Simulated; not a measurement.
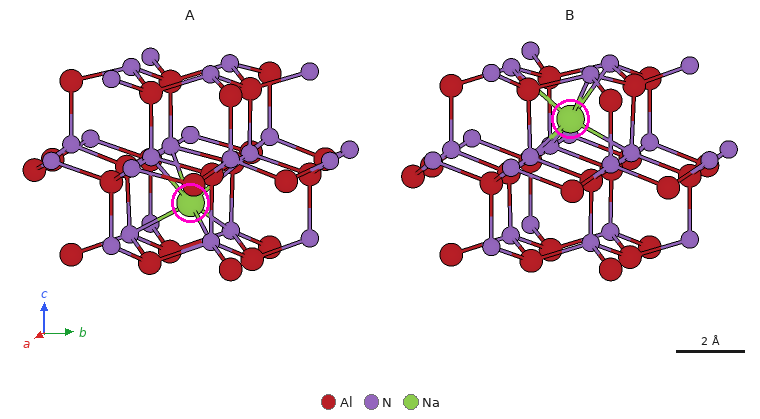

The two relaxed end points of a path for a defect cell of composition NaAl16N16 (cell charge +1) (33 atoms in the cell). A ball-and-stick model of the atoms within 4.9 Å of the middle of the path, seen slightly off an axis. The moving atom is ringed, with any periodic copies. Bonds to atoms that aren't drawn are left out.

All numbers below come from DFT PBE, scalar-relativistic, plane waves, PAW.

Settings: plane-wave cutoff 420 eV; k-point mesh 2 × 2 × 2; Gaussian smearing 0.02 eV; 5 movable images; climbing image.

What barrier does the band find between them, and by what path?

The two ends have the same energy, and the highest point, image 3, lies 3.28 eV above the start. The Na atom travels furthest, 2.51 Å from end to end, along +c, on a straight line. At the highest image its nearest neighbour (N) is 1.93 Å away, against 2.09 Å at the start, and the surrounding atoms stand up to 0.14 Å off the mean of their end positions. The band converged in 5 iterations, with a climbing image at the top.

Energies of the converged images:

| image | path (Å) | E (eV) |
| --- | --- | --- |
| 0 | 0.00 | 0.000 |
| 1 | 0.44 | 0.799 |
| 2 | 0.89 | 2.443 |
| 3 | 1.33 | 3.279 |
| 4 | 1.78 | 2.404 |
| 5 | 2.22 | 0.741 |
| 6 | 2.67 | 0.000 |

The geometry at the top of the path:

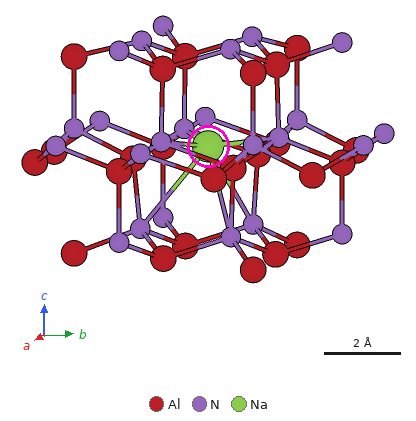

Limits of the set-up: the periodic images lie only 6.3 Å apart, so the values are limited by the cell's size; the cell is charged, on a uniform background, and energies carry no finite-size correction.

The run took 2.9 min on 4 threads of Arm Neoverse V2, with other jobs on the host, peak memory 2 GiB.
